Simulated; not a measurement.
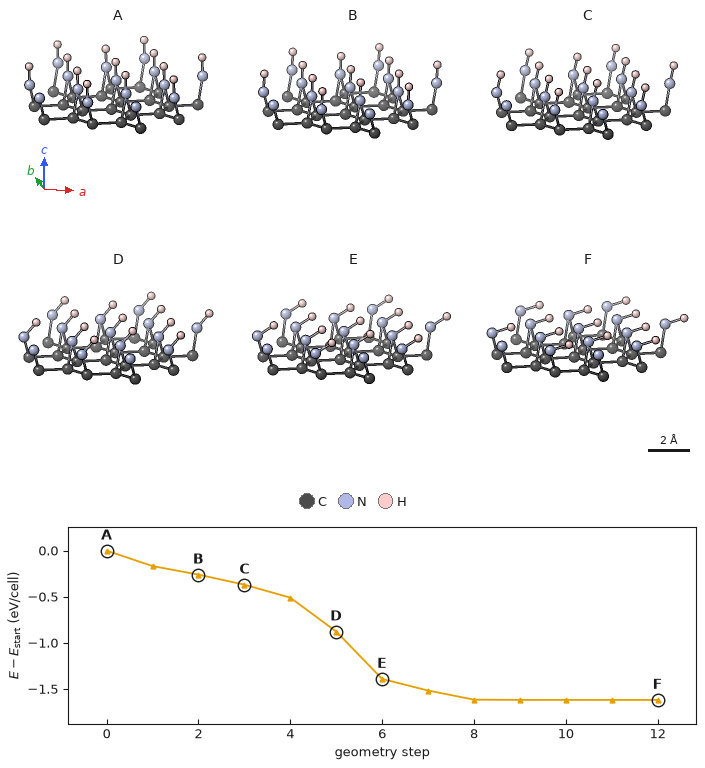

Frames of a constrained relaxation of a slab of composition HC8N (cut from the Fd-3m phase), marked on the history of the run. The picture is a ball-and-stick view of the atoms within 5.0 Å of the atom that moves most (axes of the 2 × 3 repeat of the cell, outlined in the plane, without the vacuum), seen slightly off an axis.

Case: NH put at a bridge C-C site. The slab is the (1 1 1) face of C with NH on it. 4 atoms are held fixed.

Theory: DFT PBEsol, scalar-relativistic, plane waves, PAW.

Input file:
```yaml
crystal:
  lattice:
    - [2.5129226041, 0.0, 0.0]
    - [-1.2564613021, 2.1762548129, 0.0]
    - [0.0, 0.0, 26.6683263218]
  atoms:
    - { symbol: C, position: [0.3333333333, 0.6666666667, 0.3187301631] }
    - { symbol: C, position: [0.0, 0.0, 0.3379645227] }
    - { symbol: C, position: [0.0, 0.0, 0.3956676016] }
    - { symbol: C, position: [0.6666666667, 0.3333333333, 0.4149019612] }
    - { symbol: C, position: [0.6666666667, 0.3333333333, 0.4851264275] }
    - { symbol: C, position: [0.3333333333, 0.6666666667, 0.4929052213] }
    - { symbol: C, position: [0.3333333333, 0.6666666667, 0.6185767168] }
    - { symbol: C, position: [0.0, 0.0, 0.6186586528] }
    - { symbol: "N", position: [0.1666666667, 0.3333333333, 0.6666556656], spin: 2.0 }
    - { symbol: H, position: [0.136278386, 0.2430275424, 0.7041533318] }
basis:
  ecutwfc: 420
kpoints:
  mp_grid: { grid: [12, 12, 1] }
hamiltonian:
  xc: pbesol
scf:
  occupations: { method: gaussian, width: 0.05 }
output:
  forces: true
  eigenvalues: true
  populations: true
  write_density: true
  write_potential: true
  elf: true
  volumetric_format: npy
magnetization:
  spin_polarized: true
relax:
  adjacent_minimum: "off"
  f_tol: 0.03
  max_steps: 70
  constraints: [{ sites: [0, 1, 2, 3] }]
efield:
  axis: 3
  dipole_correction: true
  ramp_width: 0.04
```

Run as
```bash
dft run input.yaml --threads 2 --pin off --max-ram 5120MiB --backend cpu --events-out ev --progress --plain --runs-dir out
```

Describe the path.

H10 moves most: 1.06 Å at 48° to the normal (−c side). By element the largest moves are H 1.06 Å, C 0.55 Å, N 0.55 Å. The cell doesn't change. Some distances before and after: N9–H10 1.020 → 1.062 Å, C7–C8 1.451 → 1.434 Å, C7–N9 1.473 → 1.462 Å, C7–C8 (another image) 1.451 → 1.459 Å. Among the angles between lasting bonds that change: C7–N9–H10 161.5° → 108.2°, C8–N9–H10 139.3° → 108.2°. Over 12 geometry steps the energy falls by 1.618 eV per cell of the calculation. The largest force component left free by the constraints goes from 3.6 to 0.012 eV/Å. The program noted that the starting moments weren't kept. The run may lie on a higher electronic state than the lowest, so the end point isn't shown to be the ground-state structure. From step 0 to 2: H10 moves most (0.36 Å), energy −0.260 eV per cell of the calculation. From step 2 to 3: C and N atoms move most (0.16 Å), energy −0.109 eV per cell of the calculation. From step 3 to 5: H10 moves most (0.35 Å), energy −0.508 eV per cell of the calculation. From step 5 to 6: H10 moves most (0.19 Å), energy −0.514 eV per cell of the calculation. From step 6 to 12: N9 moves most (0.17 Å), energy −0.228 eV per cell of the calculation.

| step | E − E(0), meV/atom | largest force component, eV/Å |
| --- | --- | --- |
| 0 | 0.00 | 3.5680 |
| 1 | -16.73 | 1.9556 |
| 2 | -26.00 | 1.0322 |
| 3 | -36.89 | 1.2895 |
| 4 | -50.96 | 1.6843 |
| 5 | -87.68 | 2.5484 |
| 6 | -139.08 | 1.9125 |
| 7 | -151.64 | 1.2857 |
| 8 | -161.55 | 0.2425 |
| 9 | -161.80 | 0.0929 |
| 10 | -161.83 | 0.0358 |
| 11 | -161.84 | 0.0126 |
| 12 | -161.85 | 0.0117 |

Limits of the set-up: the periodic images lie only 2.5 Å apart, so the values are limited by the cell's size.

Time and hardware: the PBEsol relaxation behind this (10 atoms in its input) took 19 min of wall time on 2 threads of Arm Neoverse V2, with a peak memory of 0.87 GiB. The host was shared with other jobs. The program was a development build.
